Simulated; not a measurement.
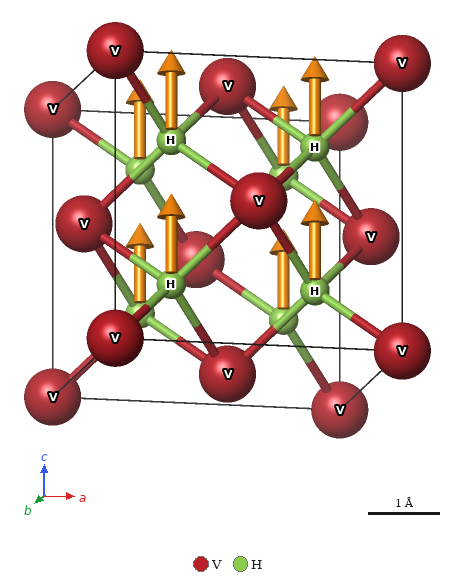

Phonons of a crystal of VH2 at 1.02 times its rest volume, at the zone centre. The optical levels lie at 1198 (×3), 1375 (×3) cm⁻¹. One mode is drawn. Displacements are drawn as orange arrows; their common scale and sign are arbitrary. The picture is a ball-and-stick view of the conventional cell (4 times the calculation's cell), seen from a free direction. Lengths and directions refer to the drawn axes.

These are results of an electronic-structure code, DFT LDA, scalar-relativistic, plane waves, PAW, not measurements. Settings: plane-wave cutoff 420 eV; k-point mesh 18 × 18 × 18; occupations fermi dirac; smearing width 0.15 eV; no spin polarisation.

The frequencies depend somewhat on the k-mesh and the smearing.

> Which of these frequencies is the drawn mode's?

The level at 1198 cm⁻¹. This is the T₁u mode (triply degenerate; one member of the set is drawn), the lowest optical level, infrared-active by symmetry. The V atoms hardly move; the H sublattice moves as a whole against them, along c; the kinetic energy is shared as H 96 %, V 4 %. In this calculation the crystal has no gap, so free carriers would screen its infrared response.

Cost: the LDA phonon run behind this took 34 s of wall time on one thread of Arm Neoverse V1, with a peak memory of 0.59 GiB. The command was `dft run input.yaml --threads 1 --pin off --max-ram 3072MiB --backend cpu --events-out ev --progress --plain --runs-dir out`. The host was shared, and the program was a development build.
